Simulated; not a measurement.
Here is a crystal structure:

```yaml
crystal:
  lattice:
    - [3.10961, 0.00000, 0.00000]
    - [-1.55480, 2.69300, 0.00000]
    - [0.00000, 0.00000, 11.74559]
  atoms:
    - { symbol: Mo, position: [0.66667, 0.33333, 0.25000] }
    - { symbol: Mo, position: [0.33333, 0.66667, 0.75000] }
    - { symbol: S, position: [0.66667, 0.33333, 0.61693] }
    - { symbol: S, position: [0.33333, 0.66667, 0.38307] }
    - { symbol: S, position: [0.66667, 0.33333, 0.88307] }
    - { symbol: S, position: [0.33333, 0.66667, 0.11693] }
```

### What would you see if this were drawn?

The formula is MoS2. It takes space group P6_3/mmc (No. 194) on a primitive hexagonal lattice. Type of structure: 2H molybdenite (MoS₂) type. Cell content 2 Mo, 4 S; Z = 2. The Mo atoms are each bonded to six S in a trigonal prismatic arrangement at 2.38 Å. The neighbours of S are three Mo in a trigonal pyramidal arrangement at 2.38 Å. Some metal-metal contacts may not be counted. The contacts within bonding distance build MoS2 layers parallel to (001).

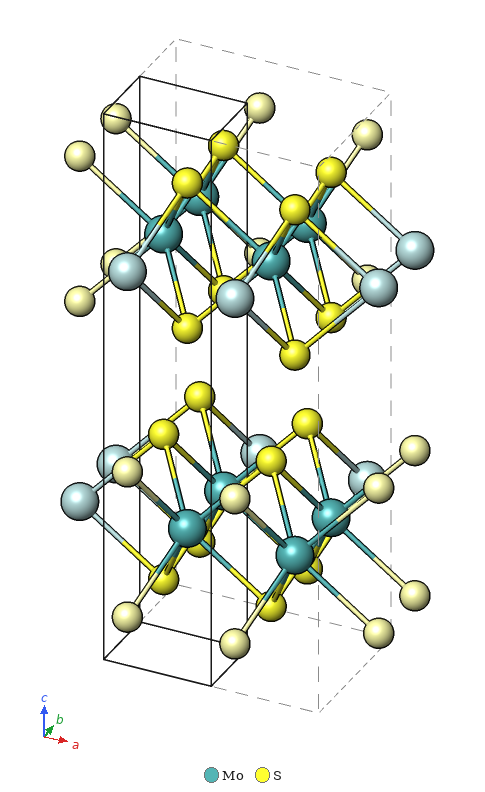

An orthographic ball-and-stick view of the structure, slightly off an axis. The structure is repeated 2×2×1 times; solid lines mark one conventional unit cell. Outside the box, the atoms bonded to those within are drawn, in fainter colours. Colours: molybdenum teal, sulfur yellow.

Provenance: a structure listed in the Materials Project. It was relaxed with DFT PBEsol, scalar-relativistic, plane waves, PAW under a constraint or pressure on the cell, so some stress remains.

Cost: the run behind this (6 atoms in its input) took 36 s of wall time on one thread of Arm Neoverse V1, with a peak memory of 0.41 GiB. Launch command: `dft run input.yaml --threads 1 --pin off --max-ram 2560MiB --backend cpu --events-out ev --progress --plain --runs-dir out`. The host was shared, and the program was a development build.
